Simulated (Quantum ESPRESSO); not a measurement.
System: corundum-type Al$_{2}$O$_{3}$, space group R-3c, 10 atoms in the primitive cell. The cell is scaled at fixed shape and fractional positions. At 8.84 Å³/atom, a = 4.823 Å, c = 13.167 Å (hexagonal axes). Quantum ESPRESSO; PBE, SSSP 1.3 efficiency PBE, no spin polarisation, no spin-orbit coupling, 7×7×7 k mesh, 748 eV cutoff, Fermi-Dirac smearing of 0.05 eV.

At 8.84 Å³/atom the lowest conduction level lies 5.72 eV (Γ) above the valence top at Γ.

How does this level move from 8.50 Å³/atom to 9.01 Å³/atom?

Answer. Γ falls by 0.72 eV. A straight line against ln V has a slope of −12.4 eV at Γ.

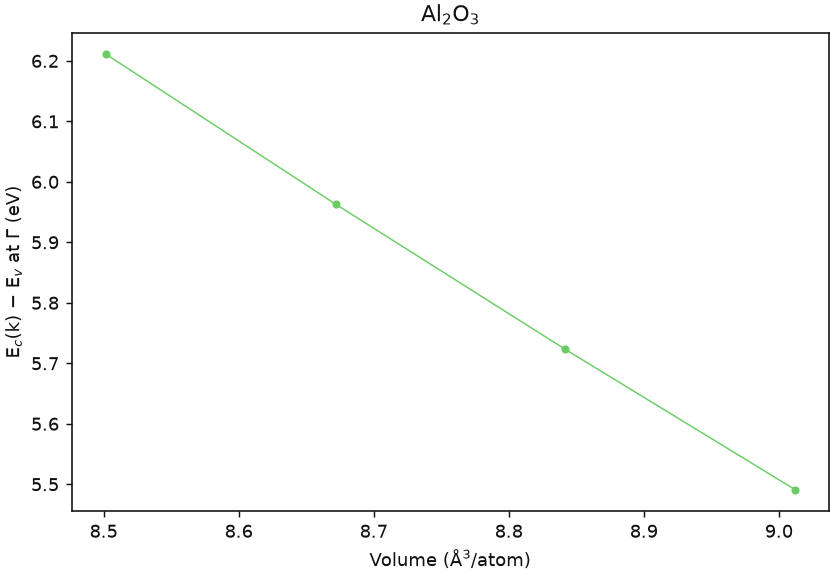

Lowest conduction level at Γ, counted from the valence-band top at Γ.

| volume | Γ (eV) | pressure (GPa) |
| --- | --- | --- |
| 8.50 Å³/atom | 6.21 | 7.7 |
| 8.67 Å³/atom | 5.96 | 2.7 |
| 8.84 Å³/atom | 5.72 | −1.9 |
| 9.01 Å³/atom | 5.49 | −6.0 |

LDA, GGA and most meta-GGA functionals understate gaps. A mesh with an odd division misses points of the zone boundary, where a smaller gap can lie.

Wall times with 10 atoms in the input: PBE single point (3 runs), 1.7 to 1.8 min each; PBE band structure, 3.8 min. They ran on 2 MPI ranks of Arm Neoverse V1. This isn't a like-for-like benchmark. The hosts were shared with other jobs, which can slow a run. Quantum ESPRESSO was version 7.5.
